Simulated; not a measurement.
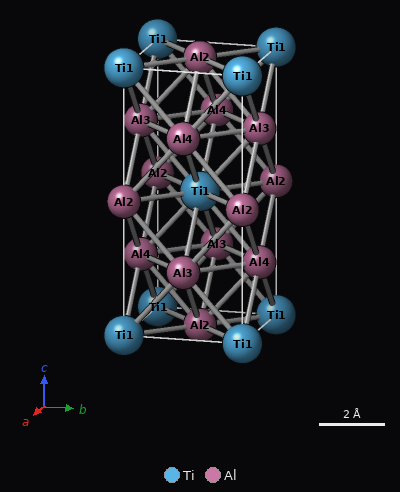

The structure as given in the input (ball-and-stick view of the cell 2 times as large as that of the calculation, set on its symmetry axes, seen slightly off an axis; atoms are numbered from 1 in the order of the input). Near neighbours in the crystal (not all of them lie inside the picture): Ti has 12 Al at 2.70 to 2.87 Å; Al has 8 Al at 2.70 to 2.87 Å and 4 Ti at 2.70 to 2.87 Å.

Band-structure calculation, with input and output: TiAl3

System: TiAl3 (I4/mmm, 4 atoms in the cell).
Method: DFT, PBE, all-electron LAPW, scalar-relativistic, no spin polarisation.

The structure derives from a Materials Project entry. Figures and captions count atoms from 1; the log counts them from 0 in places.

Output
```
Ti: projections on atomic orbitals take those of the free atom 1s2 2s2 2p6 3s2 3p6 3d2 4s2, of charge +0.00 (hamiltonian.pseudopotentials.projection_atoms)
Al: projections on atomic orbitals take those of the free atom 1s2 2s2 2p6 3s2 3p1, of charge +0.00 (hamiltonian.pseudopotentials.projection_atoms)
LAPW: plane waves up to 7.793 Å⁻¹, error target 5.0e-4 eV per atom; small_component_spin mean_spin; Al in spheres of 1.226 Å, 11 of its electrons in bands, Dirac shells []; Ti in spheres of 1.476 Å, 12 of its electrons in bands, Dirac shells [] (how accurate: hamiltonian.pseudopotentials.lapw.basis_error, Limitations)
Engine: dft, x86_64-unknown-linux-gnu
Pseudopotentials: kind: all_electron
Pseudopotential: Ti, LAPW, valence charge 12, lapw/all_electron/scalar/gaussian/Ti, Koelling and Harmon's equation, gaussian nucleus
Pseudopotential: Al, LAPW, valence charge 11, lapw/all_electron/scalar/gaussian/Al, Koelling and Harmon's equation, gaussian nucleus
Functional definition: PBE
  parameter kappa = 0.804
  parameter beta = 0.06672455060314922
  exchange = pbe_x(kappa = kappa, mu = beta*pi^2/3)
  correlation = pbe_c(beta = beta)
Crystal: 4 atoms, lattice volume = 62.538 Å³
Basis set: ecut = 231.41157943430363 eV, 495 PW (Γ), FFT grids on a1+a3, a2+a3, a3, exchange–correlation at level 2
Bands: 27, of which v1, the nominal top of the filled ones, is band 23 counted from 1 (22 counted from 0)
Symmetry: 16 space group operations
Space group: I4/mmm (ITA 139), of the structure as read, at distance tolerance 4.0e-5 Å
k-points: 288 of 3375
Non-local potential: Ti, projectors of the file, none
Non-local potential: Al, projectors of the file, none
Initial density: superposition of atomic densities (chi_scale 0.1, normalization cell, long waves kept (reshape's long-wave potential 0.00 eV rms))
Initial wavefunctions: plane waves of lowest kinetic energy (no species holds an atomic orbital)
Functional: x = pbe(κ = 0.804, μ = 0.2195149727645171), c = pbe(β = 0.06672455060314922)
iter 1 solved again at ethr=7.40e-4 eV; its pass at ethr=1.00e-1 eV (dr2=3.33e-1 eV) is discarded
SCF iter   1: F=—  HF=-43057.692870 eV  |F-HF|=—  |Δ(HF+E_count)|=         —  Δρ=2.04e-2  dr2=3.33e-1  ethr=7.40e-4  ⟨swp⟩=2.3  Hψ=54608  notcnv=0
preconditioner: auto → Kerker (q_TF=auto, 2.583 Å⁻¹)  [metal: Δε(μ)=0.006 eV  Ē_g=5.584 eV  σ=0.050 eV  W_gap=0.03  n_scr=14 (ndim 8)  ℏωp=16.9 eV  f_vac=0.000  D(μ)=1.64/eV (n_scr^D=10)]
SCF iter   2: F=—  HF=-43057.586072 eV  |F-HF|=—  |Δ(HF+E_count)|=   1.07e-1  Δρ=1.58e-2  dr2=3.40e-1  ethr=7.40e-4  ⟨swp⟩=2.0  Hψ=23333  notcnv=0  defer=1
SCF iter   3: F=—  HF=-43057.562628 eV  |F-HF|=—  |Δ(HF+E_count)|=   2.34e-2  Δρ=9.29e-3  dr2=5.38e-2  ethr=7.40e-4  ⟨swp⟩=2.9  Hψ=24124  notcnv=0  defer=1
SCF iter   4: F=—  HF=-43057.494679 eV  |F-HF|=—  |Δ(HF+E_count)|=   6.79e-2  Δρ=3.44e-3  dr2=1.03e-2  ethr=1.20e-4  ⟨swp⟩=2.6  Hψ=23594  notcnv=0
iter 5 solved again at ethr=2.17e-6 eV; its pass at ethr=2.29e-5 eV (dr2=9.76e-4 eV) is discarded
SCF iter   5: F=—  HF=-43057.492761 eV  |F-HF|=—  |Δ(HF+E_count)|=         —  Δρ=7.86e-4  dr2=9.67e-4  ethr=2.17e-6  ⟨swp⟩=2.0  Hψ=38217  notcnv=0
the basis was enlarged: its passes take 508.8 KiB over the memory plan, 1 of 1 planned eigensolver slots
SCF iter   6: F=—  HF=-43057.492491 eV  |F-HF|=—  |Δ(HF+E_count)|=   2.70e-4  Δρ=3.04e-4  dr2=1.16e-4  ethr=2.15e-6  ⟨swp⟩=2.0  Hψ=22123  notcnv=0
SCF iter   7: F=—  HF=-43057.492460 eV  |F-HF|=—  |Δ(HF+E_count)|=   3.09e-5  Δρ=6.51e-5  dr2=3.16e-6  ethr=2.57e-7  ⟨swp⟩=2.3  Hψ=22233  notcnv=0
SCF iter   8: F=—  HF=-43057.492459 eV  |F-HF|=—  |Δ(HF+E_count)|=   1.07e-6  Δρ=1.72e-5  dr2=3.07e-7  ethr=7.02e-9  ⟨swp⟩=2.6  Hψ=22395  notcnv=0
SCF iter   9: F=-43057.492459 eV  HF=-43057.492459 eV  |F-HF|=3.19e-8  |Δ(HF+E_count)|=   2.82e-8  Δρ=4.92e-6  dr2=2.90e-8  ethr=6.81e-10  ⟨swp⟩=2.0  Hψ=22123  notcnv=0
SCF 1 converged in 9 iterations: F = -43057.492459 eV  dr2 = 2.90e-8
```

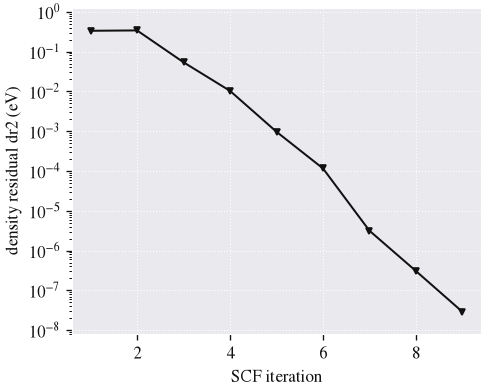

Convergence of the self-consistent field: density residual dr2 against the SCF iteration. The residual falls almost steadily, with no more than small rises.

```
NSCF: frozen V_eff on 113 k-points
SCF converged after 9 iterations
Free energy (F): -43057.492459 eV
Harris-Foulkes:  -43057.492459 eV  (|F-HF|=3.19e-8)
Internal energy: -43057.478419 eV  (E = F + TS)
E sigma→0 (E₀):  -43057.485439 eV
Entropy (-TS):   -0.014039 eV (-3.510 meV/atom)
Fermi energy:    11.303183 eV
--- Per-component energies (eV) ---
  E_band       = -1614.903627
  E_kinetic    = 43324.469130
  E_xc         = -2672.236082
  E_electrostatic = -83709.711467  (all electrons and nuclei)
  E_smearing   = -0.014039  (= −TS)
  E_closure    = 0.000000  (closes the sum)
  E_atoms      = -43037.969821  (free atoms, spherical and without spin; not in F)
  Σ components = -43057.492459   (vs F -43057.492459, Δ=0.00e0)
  Basis errors (estimates in eV, not in F): energy 1.4e-4 per atom: plane waves 1.2e-4 (6.4e-5 summed), levels above the bands 6.1e-30, relativity 4.1e-9, radial functions 2.1e-5, core shells 1.3e-8; eigenvalues (radial functions only) 7.0e-7; not estimated: angular momenta, meshes, grids; target (lapw.basis_error) 5.0e-4; muffin-tin radii Al 1.226 Å, Ti 1.476 Å
--- Forces (eV/Å), atoms counted from 1 ---
  atom   1  Ti    -0.00000000     0.00000000     0.00000000
  atom   2  Al    -0.00000000     0.00000000     0.00000000
  atom   3  Al     0.00000000    -0.00000000     0.00000000
  atom   4  Al     0.00000000     0.00000000     0.00000000
  max |Σ_I F_I| component: 4.34e-19 eV/Å
--- Stress (GPa, compression-positive) ---
        2.029149       0.000000      -0.000000
        0.000000       2.029149      -0.000000
       -0.000000      -0.000000       2.098756
  P = ⅓ Tr σ = 2.0524 GPa (20.524 kbar)
--- Band table (eV; the first three rows and the last of 288) ---
  k-point 0: bands = ["-91.3981", "-91.3088", "-91.3045", "-52.8947", "-52.8425", "-52.8425", "-52.7844", "-52.7844", "-52.7632", "-52.7632", "-52.7510", "-52.7474", "-45.1216", "-21.4437", "-21.4437", "-21.3674", "1.1709", "8.4350", "8.6657", "9.8897", "10.0678", "10.0678", "12.1411", "13.0468", "13.0468", "13.5404", "13.7690"]
  k-point 1: bands = ["-91.3981", "-91.3087", "-91.3046", "-52.8947", "-52.8425", "-52.8425", "-52.7845", "-52.7835", "-52.7642", "-52.7631", "-52.7509", "-52.7475", "-45.1215", "-21.4450", "-21.4448", "-21.3672", "1.2641", "8.5136", "8.6096", "9.7806", "9.7873", "10.0643", "11.7115", "13.1497", "13.1877", "13.3829", "14.0324"]
  k-point 2: bands = ["-91.3981", "-91.3084", "-91.3049", "-52.8947", "-52.8426", "-52.8425", "-52.7848", "-52.7806", "-52.7671", "-52.7629", "-52.7507", "-52.7477", "-45.1211", "-21.4484", "-21.4477", "-21.3667", "1.5414", "8.4549", "8.7334", "9.1569", "9.5412", "10.0553", "10.8795", "13.2146", "13.3533", "13.3607", "14.3771"]
  k-point 287: bands = ["-91.3981", "-91.3088", "-91.3046", "-52.8942", "-52.8427", "-52.8427", "-52.7840", "-52.7840", "-52.7635", "-52.7635", "-52.7515", "-52.7474", "-45.1214", "-21.4452", "-21.4439", "-21.3704", "2.8359", "3.7410", "8.9944", "10.2441", "10.3625", "11.3946", "11.9556", "12.0209", "12.2862", "14.5282", "16.1228"]
--- Löwdin populations: 4 sites ---
  site symbol       q [e]
     0     Ti     21.4665
     1     Al     13.1028
     2     Al     13.1469
     3     Al     13.1469
  spilling = 0.002245 (of n_electrons = 61.000000)
```

File dos.tsv
```
# E-E_F[eV]	g_bin_mean(E)[states/eV]	N(E)
# format = dft-dos/2
# fermi_ev = 11.303183
# fermi_mp_grid = 15 15 15
# fermi_mp_shift = 0 0 0
# tetrahedron_fermi_ev = 11.291673
# g_bin_mean(E): the states in a bin one row spacing wide, centred on E, divided by that spacing. States that the method places at a single energy (under output.dos.method: tetrahedron, those of a tetrahedron whose four corners have one energy) are counted whole in the row whose bin holds that energy (on the edge of two bins, in the lower row). The sum of g_bin_mean over a run of rows, times the row spacing, is the number of states from half a spacing under the first of them to half a spacing over the last (a plain sum, not the trapezoid rule).
-14.000000	0.000000e0	3.200000e1
-13.800000	0.000000e0	3.200000e1
-13.600000	0.000000e0	3.200000e1
-13.400000	0.000000e0	3.200000e1
-13.200000	0.000000e0	3.200000e1
-13.000000	0.000000e0	3.200000e1
-12.800000	0.000000e0	3.200000e1
-12.600000	0.000000e0	3.200000e1
-12.400000	0.000000e0	3.200000e1
-12.200000	0.000000e0	3.200000e1
-12.000000	0.000000e0	3.200000e1
-11.800000	0.000000e0	3.200000e1
-11.600000	0.000000e0	3.200000e1
-11.400000	0.000000e0	3.200000e1
-11.200000	0.000000e0	3.200000e1
-11.000000	0.000000e0	3.200000e1
-10.800000	0.000000e0	3.200000e1
-10.600000	0.000000e0	3.200000e1
-10.400000	0.000000e0	3.200000e1
-10.200000	2.021968e-3	3.200000e1
-10.000000	1.364978e-1	3.201066e1
-9.800000	2.366351e-1	3.204929e1
-9.600000	3.078014e-1	3.210434e1
-9.400000	3.696776e-1	3.217210e1
-9.200000	4.230310e-1	3.225150e1
-9.000000	4.774852e-1	3.234150e1
-8.800000	5.300130e-1	3.244227e1
-8.600000	5.972395e-1	3.255416e1
-8.400000	6.578176e-1	3.268211e1
-8.200000	6.637317e-1	3.281377e1
-8.000000	6.733300e-1	3.294731e1
-7.800000	6.855067e-1	3.308313e1
-7.600000	7.444625e-1	3.322324e1
-7.400000	8.671614e-1	3.338637e1
-7.200000	8.375197e-1	3.356380e1
-7.000000	6.637078e-1	3.371123e1
-6.800000	7.702880e-1	3.384404e1
-6.600000	1.099100e0	3.403862e1
-6.400000	1.063132e0	3.425546e1
-6.200000	1.037859e0	3.446523e1
-6.000000	1.025292e0	3.467350e1
-5.800000	8.302402e-1	3.485992e1
-5.600000	7.804038e-1	3.501758e1
-5.400000	8.823027e-1	3.518010e1
-5.200000	9.388687e-1	3.536529e1
-5.000000	1.028483e0	3.555984e1
-4.800000	1.225459e0	3.577932e1
-4.600000	1.313914e0	3.604369e1
-4.400000	1.276180e0	3.630246e1
-4.200000	1.179425e0	3.654932e1
-4.000000	1.158012e0	3.678005e1
-3.800000	1.250776e0	3.701556e1
-3.600000	1.388238e0	3.728602e1
-3.400000	1.332402e0	3.756306e1
-3.200000	1.219498e0	3.781566e1
-3.000000	1.284098e0	3.805620e1
-2.800000	1.657017e0	3.835434e1
-2.600000	1.786434e0	3.870398e1
-2.400000	1.698111e0	3.904954e1
-2.200000	1.860751e0	3.940127e1
-2.000000	1.945203e0	3.978222e1
-1.800000	2.175297e0	4.018928e1
-1.600000	2.588190e0	4.066745e1
-1.400000	2.474943e0	4.118319e1
-1.200000	3.471784e0	4.173097e1
-1.000000	3.531412e0	4.251323e1
-0.800000	2.692406e0	4.310909e1
-0.600000	2.486411e0	4.361222e1
-0.400000	2.735718e0	4.412613e1
-0.200000	2.146630e0	4.465119e1
0.000000	1.719937e0	4.502018e1
0.200000	1.472080e0	4.533980e1
0.400000	1.299577e0	4.560909e1
0.600000	1.208429e0	4.586541e1
0.800000	5.792549e-1	4.605900e1
1.000000	7.418812e-1	4.614583e1
1.200000	1.884248e0	4.638288e1
1.400000	3.207784e0	4.693055e1
1.600000	4.444943e0	4.768497e1
1.800000	5.640823e0	4.866390e1
2.000000	3.751678e0	4.974147e1
2.200000	2.350521e0	5.027348e1
2.400000	1.708363e0	5.067572e1
2.600000	2.062765e0	5.102847e1
2.800000	2.316801e0	5.151006e1
3.000000	2.615532e0	5.200086e1
3.200000	1.987367e0	5.244065e1
3.400000	2.487500e0	5.286717e1
3.600000	1.821626e0	5.337282e1
3.800000	8.624086e-1	5.359650e1
4.000000	5.488501e-1	5.373573e1
4.200000	3.906188e-1	5.382552e1
4.400000	2.717172e-1	5.389101e1
4.600000	2.337756e-1	5.394184e1
4.800000	1.533733e-1	5.398101e1
5.000000	2.928273e-2	5.399876e1
5.200000	9.448601e-4	5.400000e1
5.400000	0.000000e0	5.400000e1
5.600000	0.000000e0	5.400000e1
5.800000	0.000000e0	5.400000e1
6.000000	0.000000e0	5.400000e1
6.200000	0.000000e0	5.400000e1
6.400000	0.000000e0	5.400000e1
6.600000	0.000000e0	5.400000e1
6.800000	0.000000e0	5.400000e1
7.000000	0.000000e0	5.400000e1
7.200000	0.000000e0	5.400000e1
7.400000	0.000000e0	5.400000e1
7.600000	0.000000e0	5.400000e1
7.800000	0.000000e0	5.400000e1
8.000000	0.000000e0	5.400000e1
```

File populations.tsv
```
# site	symbol	l	j	q
# orbitals = lowdin
# n_electrons = 61.000000
# spilling = 0.002245
# projection_atom_Ti: 1s2 2s2 2p6 3s2 3p6 3d2 4s2
# projection_atom_Al: 1s2 2s2 2p6 3s2 3p1
0	Ti	0_1S	-	1.999947
0	Ti	0_2S	-	1.996987
0	Ti	0_3S	-	1.928384
0	Ti	0_4S	-	0.373199
0	Ti	1_2P	-	5.999966
0	Ti	1_3P	-	5.985983
0	Ti	2_3D	-	3.182055
1	Al	0_1S	-	1.999792
1	Al	0_2S	-	1.982074
1	Al	0_3S	-	1.006972
1	Al	1_2P	-	5.994643
1	Al	1_3P	-	2.119315
2	Al	0_1S	-	1.999765
2	Al	0_2S	-	1.979811
2	Al	0_3S	-	0.864131
2	Al	1_2P	-	5.994056
2	Al	1_3P	-	2.309103
3	Al	0_1S	-	1.999765
3	Al	0_2S	-	1.979811
3	Al	0_3S	-	0.864131
3	Al	1_2P	-	5.994056
3	Al	1_3P	-	2.309103
```

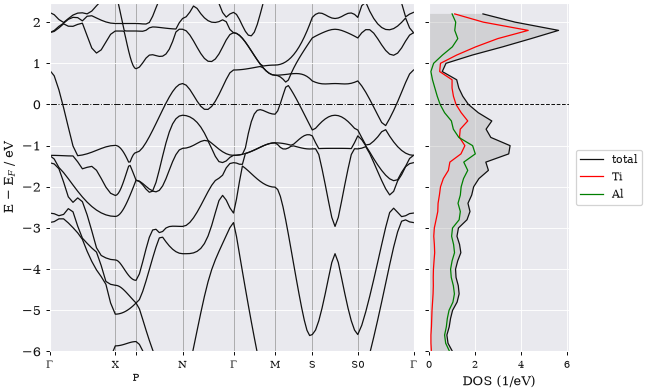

Band structure along Γ–X–P–N–Γ–M–S–S0–Γ and density of states (projected on atomic shells), with energies from the Fermi level. Bands cross the Fermi level: a metal at this level of theory.

The run was set up as follows.

Input
```yaml
crystal:
  lattice:
    - [-1.9111067713, 1.9111067713, 4.2806687947]
    - [1.9111067713, -1.9111067713, 4.2806687947]
    - [1.9111067713, 1.9111067713, -4.2806687947]
  atoms:
    - { symbol: Ti, position: [0.0, 0.0, 0.0] }
    - { symbol: Al, position: [0.5, 0.5, 0.0] }
    - { symbol: Al, position: [0.75, 0.25, 0.5] }
    - { symbol: Al, position: [0.25, 0.75, 0.5] }
kpoints:
  mp_grid: { grid: [15, 15, 15] }
  band_path:
    path:
      - [0.0, 0.0, 0.0]
      - [0.0, 0.0, 0.5]
      - [0.25, 0.25, 0.25]
      - [0.0, 0.5, 0.0]
      - [0.0, 0.0, 0.0]
      - [0.5, 0.5, -0.5]
      - [0.2998295147, 0.7001704853, -0.2998295147]
      - [-0.2998295147, 0.2998295147, 0.2998295147]
      - [0.0, 0.0, 0.0]
    npoints: 14
scf:
  occupations: { method: fermi_dirac, width: 0.05 }
hamiltonian:
  xc: pbe
  pseudopotentials: { kind: all_electron, lapw: { basis_error: 0.0005 } }
output:
  forces: true
  stress: true
  eigenvalues: true
  populations: true
  dos: { projected: true, de: 0.2, e_range: [-14, 8] }
```

Launch command:
```bash
dft run input.yaml --threads 1 --pin off --max-ram 4096MiB --backend cpu --events-out ev --progress --plain --runs-dir out
```

Results in brief

| quantity | value |
| --- | --- |
| outcome | converged |
| space group (tolerance 0.01 Å) | I4/mmm (139) |
| electrons in bands | 45 |
| free energy | −43057.4925 eV |
| Fermi energy | 11.303 eV |
| pressure | 2.05 GPa |
| electronic character | metal |
| largest force (length of the vector) | under 0.001 eV/Å |
| hardware | 1 thread of Intel Xeon (Granite Rapids), 176 GiB of memory available, shared host |
| wall time | 65 s |
| peak memory | 1.2 GiB |
